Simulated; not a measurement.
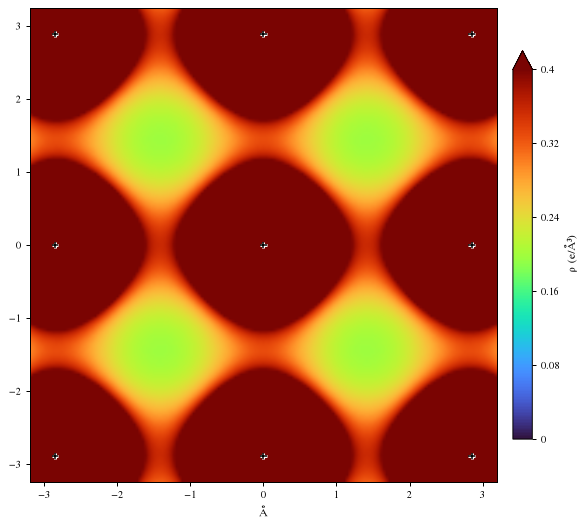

The valence charge density (pseudo) on a plane through atoms (crosses mark nuclei in the plane).

Method: DFT r2SCAN, scalar-relativistic, plane waves, PAW.

Candidates:
A. Cu, a = 2.53 Å, b = 2.53 Å, c = 8.26 Å, α = 90.00°, β = 90.00°, γ = 120.00°. Space group P6₃/mmc; a cell that goes back to a database of computed crystals (as listed there, or changed since), not necessarily the ambient phase; computed without spin polarisation.
B. W, a = 2.85 Å, b = 2.89 Å, c = 4.06 Å, α = 90.00°, β = 90.00°, γ = 90.00°. Space group Immm; changed on purpose from its base cell (strain +0.0150 x Voigt [0, 0, 0, 1, 0, 0], atoms carried along); computed pressure about −9 GPa in this cell.
C. MoSe₂ (slab), a = 3.24 Å, b = 3.24 Å, c = 32.00 Å, α = 90.00°, β = 90.00°, γ = 120.00°. Computed without spin polarisation.

Which candidate gave the map?

Candidate B: W on the (001) plane of the conventional cell, which holds W. W–W (2.85 Å): ρ at the midpoint is about 0.36 e/Å³. W–W (2.89 Å): ρ is about 0.33 e/Å³ halfway.

Wall time of the runs: r2SCAN single point (2 runs), 16 s each on 1 to 2 threads of Intel Xeon 6975P-C (Granite Rapids); r2SCAN cell relaxation (4 atoms), 50 s on one thread of AMD EPYC 9R45 (Zen 5). This isn't a like-for-like benchmark. The hosts were shared with other jobs. The program was a development build.
